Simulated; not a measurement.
**SnO₂: density, localisation and related maps**

```yaml
crystal:
  lattice:
    - [5.14830, 0.00000, 0.00000]
    - [0.00000, 5.14830, 0.00000]
    - [0.00000, 0.00000, 5.14830]
  atoms:
    - { symbol: Sn, position: [0.00000, 0.00000, 0.00000] }
    - { symbol: Sn, position: [0.50000, 0.50000, 0.00000] }
    - { symbol: Sn, position: [0.50000, 0.00000, 0.50000] }
    - { symbol: Sn, position: [0.00000, 0.50000, 0.50000] }
    - { symbol: O, position: [0.75000, 0.25000, 0.25000] }
    - { symbol: O, position: [0.25000, 0.75000, 0.25000] }
    - { symbol: O, position: [0.25000, 0.25000, 0.75000] }
    - { symbol: O, position: [0.75000, 0.75000, 0.75000] }
    - { symbol: O, position: [0.25000, 0.25000, 0.25000] }
    - { symbol: O, position: [0.75000, 0.75000, 0.25000] }
    - { symbol: O, position: [0.75000, 0.25000, 0.75000] }
    - { symbol: O, position: [0.25000, 0.75000, 0.75000] }
```

Space group Fm-3m; a structure from a database of computed crystals, not necessarily the ambient phase.

The calculation used Kohn-Sham DFT of a periodic cell, PBE, built-in PAW.

Core electrons are frozen (PAW), and the valence fields are smoothed inside the atomic spheres.

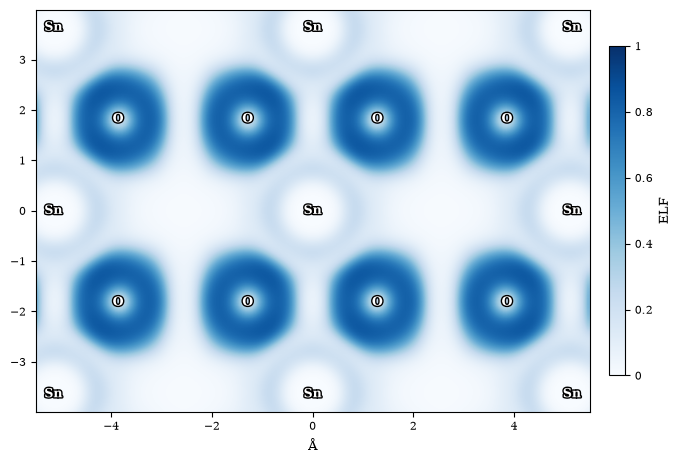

Figure 1. ELF on the (110) plane of the conventional cell.

Question: Describe what can be read from this map.

Answer: The plane passes through Sn and O nuclei. Sn–O (2.23 Å): the ELF peaks at about 0.85 in the valence shell of O, 0.6 Å from its nucleus, and is about 0.25 at the midpoint (no shared electron pair shows on this line).

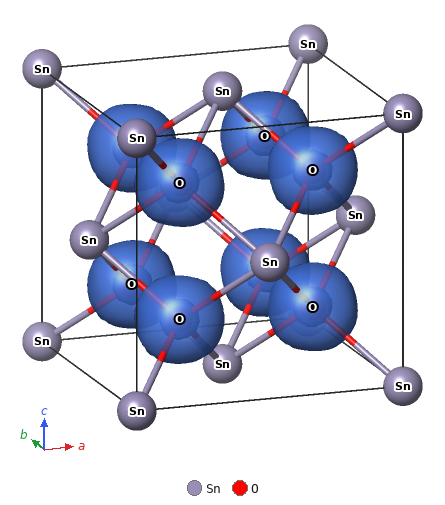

Figure 2. Isosurface of the ELF at 0.7 (blue), seen slightly off an axis. Only the valence region is drawn (cores and ρ < 0.01 e/Å³ removed). Sticks mark near contacts.

Question: What do the ELF domains correspond to?

Answer: The surface consists of eight regions wrapped around O (the valence shell of each), counted in one cell of 12 atoms. Regions shared between cells count once.

The PBE single point behind this (3 atoms in its input) took 1.3 s on 2 threads of Intel Xeon Platinum 8259CL (Skylake/Cascade Lake), with a peak memory of 0.37 GiB. Command: `dft run input.yaml --threads 2 --pin off --max-ram 5632MiB --backend cpu --events-out ev --progress --plain --runs-dir out`. The host was shared, so the time is rough. The program was a development build.
